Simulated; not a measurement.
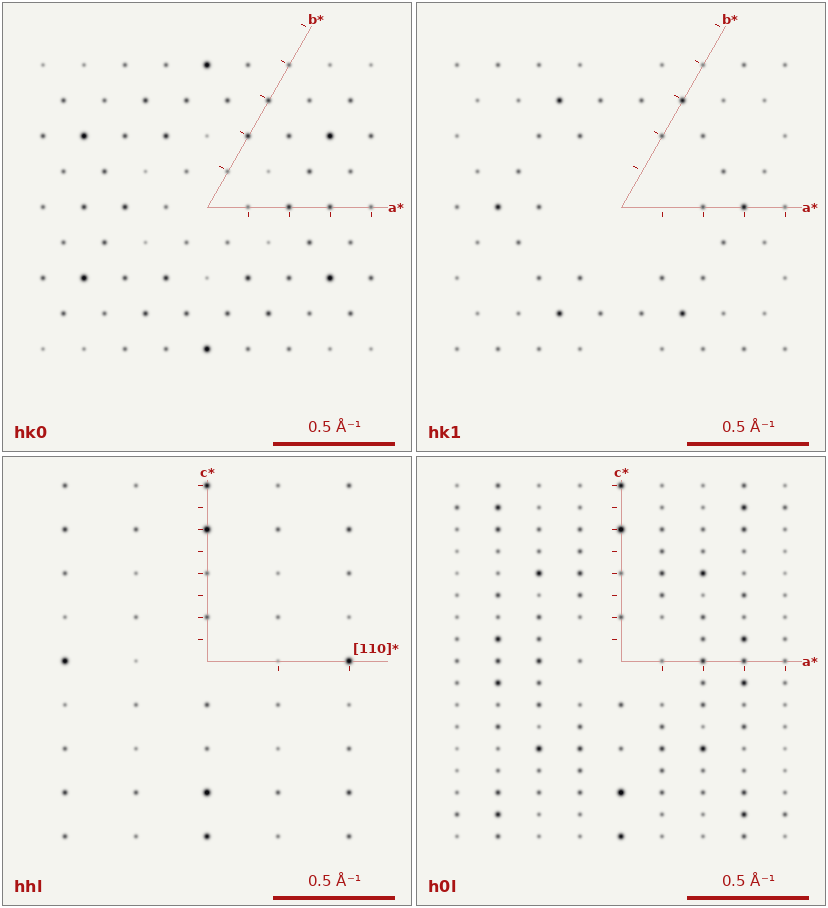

Four undistorted layers of reciprocal space, calculated for a single crystal (X-rays, kinematic |F|², B = 0.5 Å²). Tick marks count the reciprocal lattice steps of the conventional cell along each axis.

The compound is Ni5P4. Structure: the end point of a relaxation with DFT PBE, scalar-relativistic, plane waves, PAW.

**What cell do the layers give?**

a* = 0.170, b* = 0.170, c* = 0.091 Å⁻¹, γ* = 60°; the cell is hexagonal with a = 6.79 Å, c = 11.00 Å (hexagonal axes).

**Which reflection conditions do the layers show?**

Reflections are present only under these conditions. hkl: no condition; hk0: no condition; h0l: no condition; hhl: l = 2n; 00l: l = 2n. The lattice is primitive (P). A few very weak reflections are below the display threshold.

**Which space groups fit?**

The intensities have Laue symmetry 6/mmm (the hk0 layer shows 6mm, hk1 shows 6mm). With these conditions the candidates are P6_3mc (No. 186), P-62c (No. 190), P6_3/mmc (No. 194). Diffraction geometry alone does not choose among them; the structure has P6_3mc.

The PBE cell relaxation behind this (36 atoms in its input) needed 4.8 min of wall time on 8 threads of Arm Neoverse V1, with a peak memory of 5.3 GiB. Command: `dft run input.yaml --threads 8 --pin off --max-ram 20480MiB --backend cpu --events-out ev --progress --plain --runs-dir out`. The host was shared with other jobs. The program was a development build.
